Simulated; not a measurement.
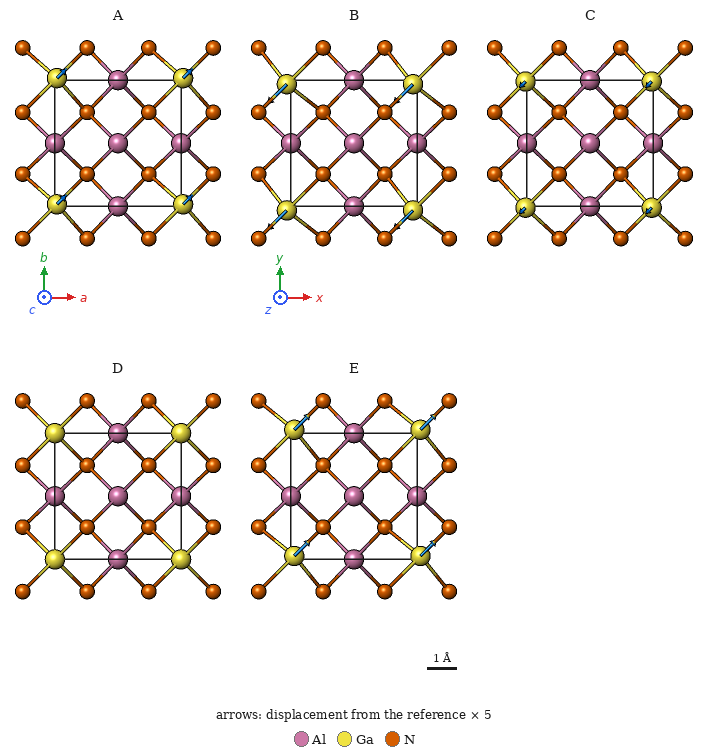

Crystalline Al3GaN4 (P-43m): the Ga atom (one in each cell of 8 atoms) is moved along Cartesian [1 1 0], all else fixed. The picture is a ball-and-stick view of the cell of the calculation, seen along the c axis. Blue arrows: displacements from the reference.

Level of theory: DFT PBEsol, scalar-relativistic, plane waves, PAW. Settings: plane-wave cutoff 420 eV; k-point mesh 6 × 6 × 6; occupations gaussian; smearing width 0.05 eV; no spin polarisation. Energies (free energies at the smearing named) are counted from the relaxed crystal.

Order these geometries by energy, lowest first.

Answer. Lowest first: D (the displacement 0.00 Å, 0 meV/cell), C (the displacement −0.0667 Å, 40 meV/cell), A (the displacement 0.10 Å, 91 meV/cell), E (the displacement 0.1667 Å, 255 meV/cell), B (the displacement −0.20 Å, 371 meV/cell). Over the whole scan: the lowest computed point lies at the displacement 0.00 Å (0 meV/cell). At the ends of the scan the energy is 371 meV/cell (−0.20 Å) and 371 meV/cell (0.20 Å). A fit over the points gives a curvature at zero of about 18 eV/Å². The well is symmetric. At the highest point the shortest interatomic distance is 1.79 Å, against 1.90 Å in the reference. The distortion takes the space group from P-43m to Cm.

Cost: 7 of the runs behind this (PBEsol single point; inputs of 8 atoms) took 4.4 to 15 s of wall time each (median 12 s), on 2 threads of Arm Neoverse V1 or Intel Xeon Platinum 8375C (Ice Lake). Launch command: `dft run input.yaml --threads 2 --pin off --max-ram 5120MiB --backend cpu --events-out ev --progress --plain --runs-dir out`. The hosts were shared with other jobs. The program was a development build.
